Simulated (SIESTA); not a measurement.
System: Sr2SnO4, space group I4/mmm (No. 139), 7 atoms in the primitive cell.

```cif
data_structure
_symmetry_space_group_name_H-M 'P 1'
_symmetry_Int_Tables_number 1
_cell_length_a 6.8847
_cell_length_b 6.8847
_cell_length_c 6.8847
_cell_angle_alpha 145.902
_cell_angle_beta 145.902
_cell_angle_gamma 48.992
_cell_volume 102.10
loop_
_atom_site_label
_atom_site_type_symbol
_atom_site_fract_x
_atom_site_fract_y
_atom_site_fract_z
_atom_site_occupancy
Sn1 Sn 0.00000 0.00000 0.00000 1
Sr1 Sr 0.64700 0.64700 0.00000 1
Sr2 Sr 0.35300 0.35300 0.00000 1
O1 O 0.50000 0.00000 0.50000 1
O2 O 0.00000 0.50000 0.50000 1
O3 O 0.84700 0.84700 0.00000 1
O4 O 0.15300 0.15300 0.00000 1
```

Computed with SIESTA: PBEsol, PseudoDojo 0.4 standard (PBEsol files), no spin polarisation, no spin-orbit coupling, 9×9×9 k mesh, Fermi-Dirac smearing of 0.05 eV.

Predict the main features of the band structure. The path is Γ–X–Y–Σ–Γ–Z–Σ1–N–P–Y1–Z|X–P.

The material is gapped. The gap along this path is 3.14 eV and indirect, from the valence-band top at X to the conduction-band bottom at Γ; the smallest direct gap is 3.70 eV, at Γ. At Y the top valence band lies only 0.01 eV lower. The top valence level at X is a single band, not degenerate (spin aside). The next level lies only 0.18 eV lower. The top valence band spans 0.6 eV and the lowest conduction band 2.5 eV. The direct gaps are 5.22 eV at P, 4.70 eV at Y1 and 4.70 eV at Y.

The basis of atomic orbitals isn't converged, which shifts gaps and empty levels. Forces of over 1 eV/Å show positions far from the minimum, so gaps and moduli don't describe the material at rest. LDA, GGA and most meta-GGA functionals understate gaps. The cell is at 9 GPa in this functional and basis. In reduced coordinates of the cell that was run, X is (−0.5, 0.5, 0), Y is (−0.5, 0.5, −0.052), Σ is (−0.276, 0.276, −0.276), Z is (0.5, 0.5, −0.5), Σ1 is (0.276, 0.724, −0.724), N is (0, 0.5, −0.5), P is (−0.25, 0.75, −0.25) and Y1 is (0.052, 0.948, −0.5).

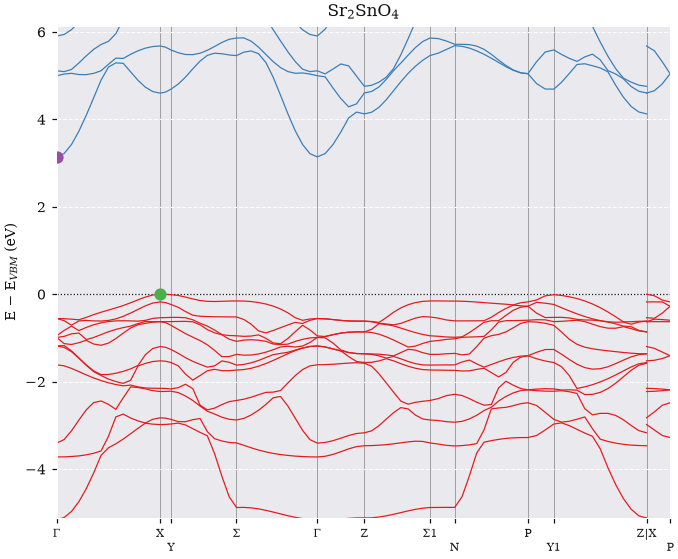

Band structure. Energies are counted from the top of the valence band.

Cost: the PBEsol band structure behind this (7 atoms in its input) took 3.1 min of wall time on one thread of Arm Neoverse V2. Launch command: `siesta Sr2SnO4.fdf > Sr2SnO4.out 2>&1`. The host was shared with other jobs.
